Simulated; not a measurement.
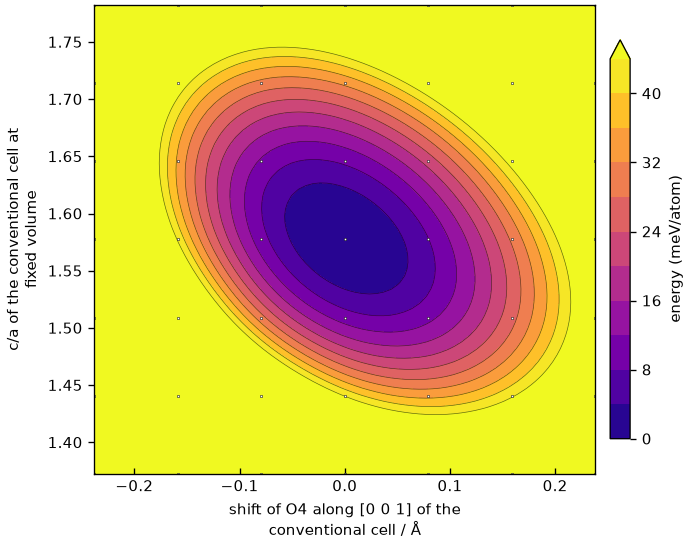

MgZnO₂ (P3m1, No. 156; 4 atoms in the cell). The energy is mapped over a free internal coordinate and the cell. The first coordinate is: shift of O4 along [0 0 1] of the conventional cell, Cartesian (0 0 1), its symmetry partners moved as symmetry demands (measured in the relaxed cell); the second: c/a of the conventional cell at fixed volume. Nothing is relaxed (all other coordinates fixed). The grid has 7 × 7 points. Points are written as (first, second). All energies are given in meV/atom relative to the lowest grid point. Theory: DFT PBE, scalar-relativistic, plane waves, PAW. Settings: cutoff 520 eV, k-mesh 9×9×6 in the order of the run's cell vectors, gaussian smearing 0.05 eV, no spin polarisation.

Drawn: filled contours, dots at the grid points, one colour for all values above the top of the scale. Between grid points the surface is interpolated.

> Estimate the position of the minimum and the force constants in these coordinates.

The interpolated minimum is at the first coordinate ≈ 0.000 Å, the second coordinate ≈ 1.577. The curvatures there are about 11 eV/Å² and 16 eV, with a cross term of about 5.1 eV/Å (per cell of 4 atoms). Round the minimum the valley is somewhat tilted: raising the first coordinate shifts the best value of the second coordinate downwards (coupling k₁₂/√(k₁₁k₂₂) about 0.4).

Run time: the run behind this (4 atoms in its input) took 11 min of wall time on one thread of AMD EPYC 7R43 (Zen 3). Launch command: `dft run input.yaml --threads 1 --pin off --max-ram 2048MiB --backend cpu --events-out ev --progress --plain --runs-dir out`. The host was shared with other jobs. The program was a development build.
